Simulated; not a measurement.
**Ta₁₆H₃N: geometry relaxation (part 1 of 5)**

System: Ta₁₆H₃N (slab, 20 atoms in the cell).
Method: DFT PBE+D3(BJ), scalar-relativistic, plane waves, PAW, no spin polarisation.

The structure derives from an entry of the Crystallography Open Database. The input holds or restrains some coordinates. It belongs to a series of runs on one base structure; here: 1 NH3 a cell, tilted, over a top Ta site.

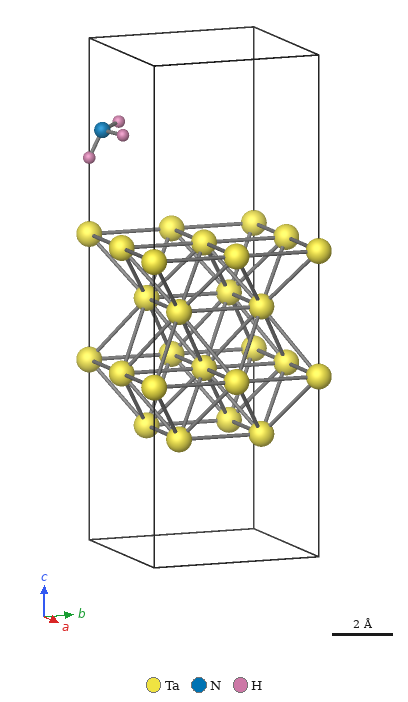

Fig. 1: The input geometry (ball-and-stick view of the cell of the calculation, with the vacuum cut short, seen slightly off an axis). An atom can appear more than once, as a periodic image.

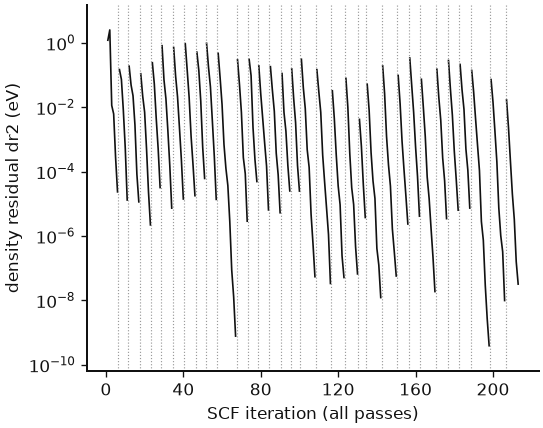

Fig. 2: Convergence of the self-consistent field: density residual dr2 against the SCF iteration. The dotted lines part the SCF passes of the relaxation: geometry steps, rejected trials and re-solves on a re-selected basis. The 33 passes take 4 to 10 iterations each, 213 in all.

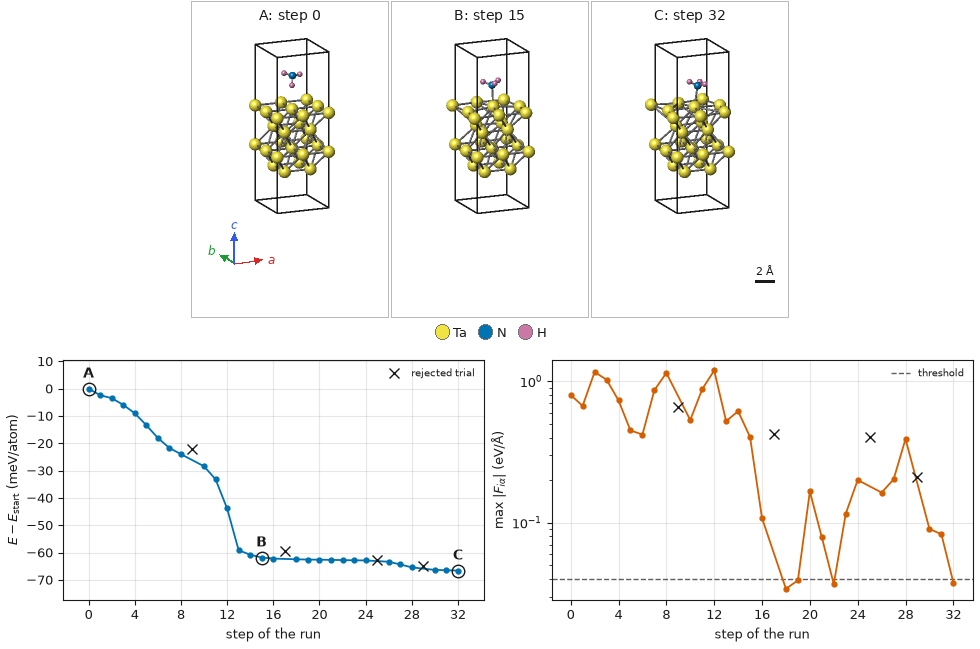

Fig. 3: Frames of the restrained relaxation (ball-and-stick view of the cell of the calculation, with the vacuum cut short (origin shifted), seen slightly off an axis) above the curves, on which the letters mark them (the first geometry is step 0 here and step 1 in the log).

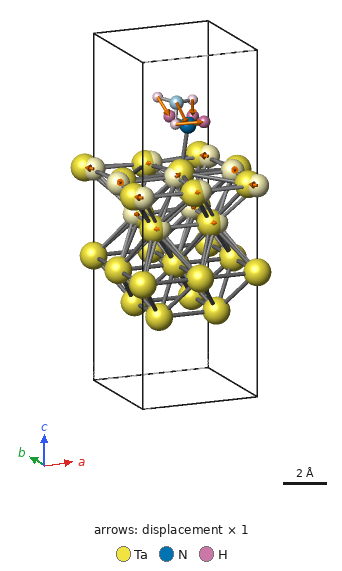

Fig. 4: Start (faint) and end (solid) with the displacements as orange arrows, at true length (ball-and-stick view of the cell of the calculation, with the vacuum cut short (origin shifted), seen slightly off an axis). H18 moves most: 1.37 Å. By element the largest moves are H 1.37 Å, N 1.23 Å, Ta 0.57 Å. The cell stays as it was. Distances before and after: Ta13–N17 3.564 → 2.295 Å, Ta14–Ta15 4.182 → 3.480 Å, Ta13–Ta16 4.182 → 3.516 Å, Ta10–Ta16 2.912 → 3.475 Å. New near contacts form: Ta13–N17 (3.56 → 2.29 Å). Among the angles that change: H18–N17–H19 106.7° → 109.8°, H18–N17–H20 106.7° → 109.3°. Over 32 geometry steps the energy falls by 66.6 meV per atom. Largest force component left free by the constraints: 0.8 eV/Å at the start, 0.038 eV/Å at the end. The line search rejected the trial steps at points 9, 17, 25, 29 (counted from 0) and went back. (Atoms are counted from 1 in the order of the input.)

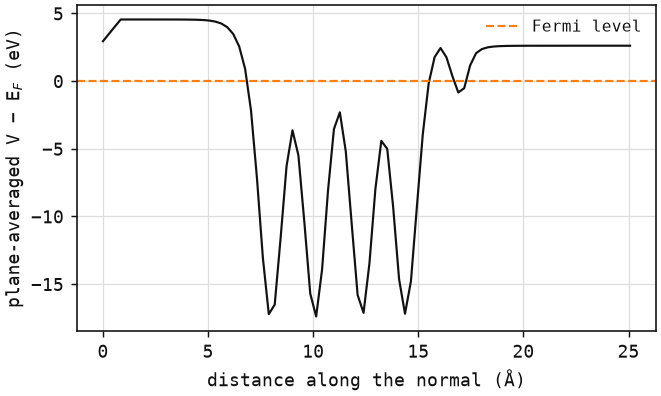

Fig. 5: Plane average of the electrostatic potential energy of an electron across the cell, from the Fermi level. The vacuum level lies 2.62 eV above the Fermi level on the upper side and 4.55 eV on the lower.

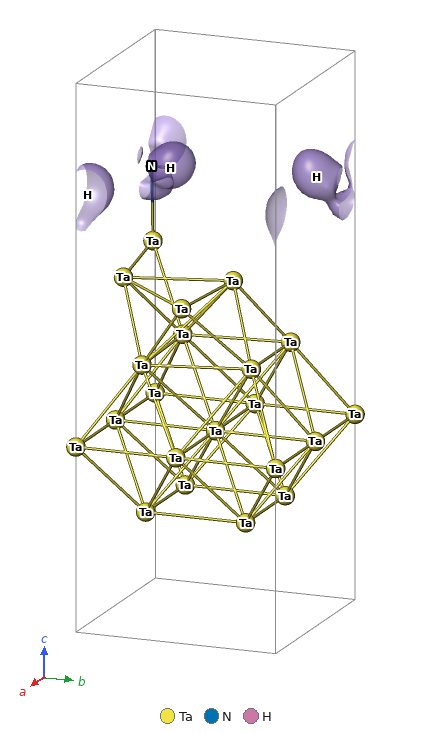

Fig. 6: Isosurface of the ELF at 0.75 (purple), seen slightly off an axis. Core shells and regions of very low density are left out. Sticks mark near contacts. Ta–N (2.29 Å): the ELF is about 0.20 at the midpoint; a polar contact without a shared pair, in a metal. The fields are those of the smooth PAW valence density.

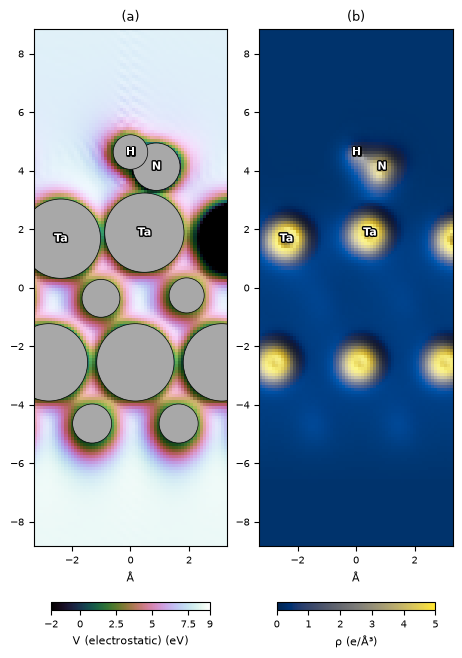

Fig. 7: (a) electrostatic potential (local pseudopotential plus Hartree) felt by an electron; (b) valence electron density on the (010) plane of the calculation cell, a cut from vacuum to vacuum. Grey discs, where drawn, cover atomic cores. The section cuts through Ta, N and H sites. N–H (1.02 Å): ρ is about 2.9 e/Å³ halfway. Ta–N (2.29 Å): ρ is about 0.47 e/Å³ halfway. Ta–Ta (2.88 Å): ρ is about 0.33 e/Å³ halfway. The density dies away to nearly zero in the vacuum.

The input and output of the run follow.

**The input**
```yaml
crystal:
  lattice:
    - [5.9136804077, 0.0, 0.0]
    - [0.0, 5.9136804077, 0.0]
    - [0.0, 0.0, 25.355105277]
  atoms:
    - { symbol: Ta, position: [0.25, 0.25, 0.3155183113] }
    - { symbol: Ta, position: [0.25, 0.75, 0.3155183113] }
    - { symbol: Ta, position: [0.75, 0.25, 0.3155183113] }
    - { symbol: Ta, position: [0.75, 0.75, 0.3155183113] }
    - { symbol: Ta, position: [0.5, 0.5, 0.3979790913] }
    - { symbol: Ta, position: [0.5, 0.0, 0.3979790913] }
    - { symbol: Ta, position: [0.0, 0.5, 0.3979790913] }
    - { symbol: Ta, position: [0.0, 0.0, 0.3979790913] }
    - { symbol: Ta, position: [0.75, 0.75, 0.4859826853] }
    - { symbol: Ta, position: [0.75, 0.25, 0.4859826853] }
    - { symbol: Ta, position: [0.25, 0.75, 0.4859826853] }
    - { symbol: Ta, position: [0.25, 0.25, 0.4859826853] }
    - { symbol: Ta, position: [0.0, 0.0, 0.5659141428] }
    - { symbol: Ta, position: [0.0, 0.5, 0.5659141428] }
    - { symbol: Ta, position: [0.5, 0.0, 0.5659141428] }
    - { symbol: Ta, position: [0.5, 0.5, 0.5659141428] }
    - { symbol: "N", position: [0.0371672455, 0.0648519064, 0.7053850683] }
    - { symbol: H, position: [0.0, 0.0, 0.6680631961] }
    - { symbol: H, position: [-0.0668460653, 0.2057181961, 0.7107646555] }
    - { symbol: H, position: [0.2031173027, 0.1248884298, 0.7037838129] }
basis:
  ecutwfc: 420
kpoints:
  mp_grid: { grid: [3, 3, 1] }
hamiltonian:
  xc: pbe
  dispersion: d3bj
scf:
  occupations: { method: gaussian, width: 0.1 }
output:
  forces: true
  eigenvalues: true
  write_density: true
  write_potential: true
  elf: true
  volumetric_format: npy
relax:
  adjacent_minimum: "off"
  f_tol: 0.04
  max_steps: 100
  constraints: [{ sites: [0, 1, 2, 3, 4, 5, 6, 7] }]
efield:
  axis: 3
  dipole_correction: true
  ramp_width: 0.04
```

Launch command:
```bash
dft run input.yaml --threads 4 --pin off --max-ram 10240MiB --backend cpu --events-out ev --progress --plain --runs-dir out
```

**Log**
```
Engine: dft, x86_64-unknown-linux-gnu
Pseudopotentials: kind: paw
Pseudopotential: Ta, paw, valence charge 13, recommended cutoff 420 eV (normal), Ta.paw
Pseudopotential: N, paw, valence charge 5, recommended cutoff 420 eV (normal), N.paw
Pseudopotential: H, paw, valence charge 1, recommended cutoff 420 eV (normal), H.paw
Functional definition: PBE
  parameter kappa = 0.804
  parameter beta = 0.06672455060314922
  exchange = pbe_x(kappa = kappa, mu = beta*pi^2/3)
  correlation = pbe_c(beta = beta)
Crystal: 20 atoms, lattice volume = 886.709 Å³
Basis set: ecut = 420 eV, 17241 PW (Γ), exchange–correlation on 80×80×360 points (8 copies of the dense FFT grid, shifted against one another)
Bands: 130, of which v1, the nominal top of the filled ones, is band 108 counted from 1 (107 counted from 0)
Symmetry: 1 space group operations
Space group: P1 (ITA 1), of the structure as read, at distance tolerance 9.6e-5 Å
k-points: 5 of 9 (time reversal used)
Non-local potential: Ta, projectors of the file, l = 0: 3, l = 1: 2, l = 2: 2, l = 3: 1
Non-local potential: N, projectors of the file, l = 0: 2, l = 1: 2, l = 2: 1
Non-local potential: H, projectors of the file, l = 0: 2, l = 1: 1
PAW form: soft (Blöchl's): semilocal exchange-correlation on the pseudo side does not see the compensation charge
PAW one-centre angular grid: Ta, 590 points (default); XC on 64 Gauss nodes
PAW one-centre angular grid: N, 110 points (default); XC on 64 Gauss nodes
PAW one-centre angular grid: H, 110 points (default); XC on 64 Gauss nodes
Initial density: superposition of atomic densities (neutral atoms: chi_scale 0, normalization atom), corrected by the library's trained network
Initial wavefunctions: pseudopotential atomic-orbital guess
Functional: x = pbe(κ = 0.804, μ = 0.2195149727645171), c = pbe(β = 0.06672455060314922)
SCF iter   1: F=—  HF=-159342.127165 eV  |F-HF|=—  |Δ(HF+E_count)|=         —  Δρ=5.13e-3  dr2=1.20e0  ethr=1.77e-3  p=-0.087 e·Å  D=-1.77e-2 V/Å  ΔV_dip=0.45 eV  dr2_dipole=6.75e-3  V_vac-E_F(+/−)=4.58/4.13 eV  ⟨swp⟩=8.8  Hψ=2784  notcnv=0
efield: sawtooth ramp at fractional position 0.9931 (placed from the atoms, in the widest stretch of the axis that holds none; the zero of the levels goes with the place), width 0.0400; the density the first Hamiltonian is built on has a dipole p = -0.087 e·Å; the dipole correction subtracts the counter field D = -1.77e-2 V/Å, which shifts the + side's vacuum level by +0.45 eV against the − side's; the planar-averaged density in the ramp window peaks in size at 5.3e-5 e/Å³
preconditioner: auto → LDOS  [insulator: Δε(μ)=0.159 eV  Ē_g=3.879 eV  σ=0.100 eV  W_gap=0.67  n_scr=140 (ndim 8)  ℏωp=11.7 eV  f_vac=0.545  D(μ)=11.93/eV (n_scr^D=60)  ε∞_Penn≈10.1  β→1.0]
SCF iter   2: F=—  HF=-159342.193546 eV  |F-HF|=—  |Δ(HF+E_count)|=   6.64e-2  Δρ=4.20e-3  dr2=2.51e0  ethr=5.57e-4  p=-0.114 e·Å  D=-2.32e-2 V/Å  ΔV_dip=0.59 eV  dr2_dipole=3.06e-2  V_vac-E_F(+/−)=5.50/4.91 eV  ⟨swp⟩=3.4  Hψ=1093  notcnv=0  defer=34
SCF iter   3: F=—  HF=-159342.060428 eV  |F-HF|=—  |Δ(HF+E_count)|=   1.33e-1  Δρ=9.62e-4  dr2=1.13e-2  ethr=5.57e-4  p=-0.090 e·Å  D=-1.83e-2 V/Å  ΔV_dip=0.47 eV  dr2_dipole=1.77e-4  V_vac-E_F(+/−)=4.99/4.52 eV  ⟨swp⟩=2.6  Hψ=924  notcnv=0  defer=9
SCF iter   4: F=—  HF=-159342.059484 eV  |F-HF|=—  |Δ(HF+E_count)|=   9.44e-4  Δρ=6.91e-4  dr2=6.16e-3  ethr=5.24e-6  p=-0.076 e·Å  D=-1.55e-2 V/Å  ΔV_dip=0.39 eV  dr2_dipole=1.29e-4  V_vac-E_F(+/−)=5.00/4.61 eV  ⟨swp⟩=3.0  Hψ=1354  notcnv=0  defer=12
SCF iter   5: F=—  HF=-159342.058291 eV  |F-HF|=—  |Δ(HF+E_count)|=   1.19e-3  Δρ=1.51e-4  dr2=2.69e-4  ethr=2.85e-6  p=-0.079 e·Å  D=-1.61e-2 V/Å  ΔV_dip=0.41 eV  dr2_dipole=5.44e-7  V_vac-E_F(+/−)=5.00/4.59 eV  ⟨swp⟩=2.4  Hψ=844  notcnv=0  defer=13
SCF iter   6: F=-159342.058340 eV  HF=-159342.058328 eV  |F-HF|=1.20e-5  |Δ(HF+E_count)|=   3.70e-5  Δρ=6.26e-5  dr2=2.33e-5  ethr=1.85e-8  p=-0.079 e·Å  D=-1.61e-2 V/Å  ΔV_dip=0.41 eV  dr2_dipole=1.89e-6  V_vac-E_F(+/−)=4.99/4.59 eV  ⟨swp⟩=39.2  Hψ=7426  notcnv=0
SCF 1 converged in 6 iterations: F = -159342.058340 eV  dr2 = 2.33e-5
  greatest PAW one-centre occupation: 0.999 electrons in one spin orbital (limit 2), on the Ta atom at site 12 (counted from 0), in its partial waves of l = 0
relax step   1: F+E_penalty+E_count = -159342.05833973 eV  Δ(F+E_penalty+E_count) = +0.000e0 eV  max|allowed force component| = 8.011e-1 eV/Å  Δτ_max = 0.0000 Å  (6 SCF iters, dr2 threshold 4.00e-5 eV, accepted)
Initial density: handed on by an earlier stage of this run
Initial wavefunctions: those handed on with the density
iter 1 solved again at ethr=6.65e-5 eV; its pass at ethr=3.10e-3 eV (dr2=1.44e-1 eV) is discarded
SCF iter   1: F=—  HF=-159342.116730 eV  |F-HF|=—  |Δ(HF+E_count)|=         —  Δρ=4.72e-3  dr2=1.47e-1  ethr=6.65e-5  p=-0.079 e·Å  D=-1.61e-2 V/Å  ΔV_dip=0.41 eV  dr2_dipole=4.40e-3  V_vac-E_F(+/−)=4.99/4.59 eV  ⟨swp⟩=2.0  Hψ=2184  notcnv=0  defer=15
efield: sawtooth ramp at fractional position 0.9931 (handed on by an earlier solve), width 0.0400; the density the first Hamiltonian is built on has a dipole p = -0.079 e·Å; the dipole correction subtracts the counter field D = -1.61e-2 V/Å, which shifts the + side's vacuum level by +0.41 eV against the − side's; the planar-averaged density in the ramp window peaks in size at 6.5e-6 e/Å³
preconditioner: auto → LDOS  [insulator: Δε(μ)=0.160 eV  Ē_g=3.880 eV  σ=0.100 eV  W_gap=0.68  n_scr=140 (ndim 8)  ℏωp=11.7 eV  f_vac=0.544  D(μ)=12.71/eV (n_scr^D=68)  ε∞_Penn≈10.1  β→1.0]
SCF iter   2: F=—  HF=-159342.123366 eV  |F-HF|=—  |Δ(HF+E_count)|=   6.64e-3  Δρ=2.01e-3  dr2=7.27e-2  ethr=6.65e-5  p=-0.149 e·Å  D=-3.04e-2 V/Å  ΔV_dip=0.77 eV  dr2_dipole=5.21e-6  V_vac-E_F(+/−)=5.35/4.58 eV  ⟨swp⟩=3.0  Hψ=968  notcnv=0  defer=15
SCF iter   3: F=—  HF=-159342.108637 eV  |F-HF|=—  |Δ(HF+E_count)|=   1.47e-2  Δρ=8.71e-4  dr2=7.95e-3  ethr=3.36e-5  p=-0.116 e·Å  D=-2.37e-2 V/Å  ΔV_dip=0.60 eV  dr2_dipole=1.60e-5  V_vac-E_F(+/−)=5.19/4.59 eV  ⟨swp⟩=3.0  Hψ=1065  notcnv=0  defer=16
SCF iter   4: F=—  HF=-159342.106594 eV  |F-HF|=—  |Δ(HF+E_count)|=   2.04e-3  Δρ=2.04e-4  dr2=5.23e-4  ethr=3.68e-6  p=-0.119 e·Å  D=-2.42e-2 V/Å  ΔV_dip=0.61 eV  dr2_dipole=9.44e-6  V_vac-E_F(+/−)=5.20/4.58 eV  ⟨swp⟩=3.0  Hψ=980  notcnv=0  defer=16
SCF iter   5: F=-159342.106511 eV  HF=-159342.106510 eV  |F-HF|=7.21e-7  |Δ(HF+E_count)|=   8.38e-5  Δρ=3.39e-5  dr2=1.30e-5  ethr=1.86e-8  p=-0.120 e·Å  D=-2.45e-2 V/Å  ΔV_dip=0.62 eV  dr2_dipole=3.28e-8  V_vac-E_F(+/−)=5.20/4.58 eV  ⟨swp⟩=39.0  Hψ=7488  notcnv=0
SCF 2 converged in 5 iterations: F = -159342.106511 eV  dr2 = 1.30e-5
relax step   2: F+E_penalty+E_count = -159342.10651094 eV  Δ(F+E_penalty+E_count) = -4.817e-2 eV  max|allowed force component| = 6.705e-1 eV/Å  Δτ_max = 0.1950 Å  (5 SCF iters, dr2 threshold 4.01e-5 eV, accepted)
[... from here on the SCF iterations and repeated set-up lines of each step are left out, up to the last step ...]
SCF 3 converged in 6 iterations: F = -159342.127951 eV  dr2 = 1.14e-5
relax step   3: F+E_penalty+E_count = -159342.12795062 eV  Δ(F+E_penalty+E_count) = -2.144e-2 eV  max|allowed force component| = 1.163e0 eV/Å  Δτ_max = 0.1921 Å  (6 SCF iters, dr2 threshold 2.81e-5 eV, accepted)
SCF 4 converged in 6 iterations: F = -159342.177104 eV  dr2 = 2.19e-6
relax step   4: F+E_penalty+E_count = -159342.17710425 eV  Δ(F+E_penalty+E_count) = -4.915e-2 eV  max|allowed force component| = 1.028e0 eV/Å  Δτ_max = 0.1970 Å  (6 SCF iters, dr2 threshold 1.00e-4 eV, accepted)
SCF 5 converged in 5 iterations: F = -159342.238619 eV  dr2 = 3.17e-5
relax step   5: F+E_penalty+E_count = -159342.23861940 eV  Δ(F+E_penalty+E_count) = -6.152e-2 eV  max|allowed force component| = 7.333e-1 eV/Å  Δτ_max = 0.1685 Å  (5 SCF iters, dr2 threshold 1.00e-4 eV, accepted)
SCF 6 converged in 6 iterations: F = -159342.325754 eV  dr2 = 7.28e-6
relax step   6: F+E_penalty+E_count = -159342.32575410 eV  Δ(F+E_penalty+E_count) = -8.713e-2 eV  max|allowed force component| = 4.497e-1 eV/Å  Δτ_max = 0.1949 Å  (6 SCF iters, dr2 threshold 1.00e-4 eV, accepted)
SCF 7 converged in 6 iterations: F = -159342.419536 eV  dr2 = 1.40e-5
relax step   7: F+E_penalty+E_count = -159342.41953571 eV  Δ(F+E_penalty+E_count) = -9.378e-2 eV  max|allowed force component| = 4.203e-1 eV/Å  Δτ_max = 0.1955 Å  (6 SCF iters, dr2 threshold 7.60e-5 eV, accepted)
SCF 8 converged in 6 iterations: F = -159342.492949 eV  dr2 = 1.77e-5
relax step   8: F+E_penalty+E_count = -159342.49294936 eV  Δ(F+E_penalty+E_count) = -7.341e-2 eV  max|allowed force component| = 8.666e-1 eV/Å  Δτ_max = 0.1978 Å  (6 SCF iters, dr2 threshold 6.64e-5 eV, accepted)
SCF 9 converged in 5 iterations: F = -159342.537948 eV  dr2 = 6.08e-5
```

Time and hardware: the PBE+D3(BJ) relaxation behind this (20 atoms in its input) needed 5.5 min of wall time on 4 threads of Intel Xeon 6975P-C (Granite Rapids), with a peak memory of 2.4 GiB. The host was shared, so the time is rough. The program was a development build.
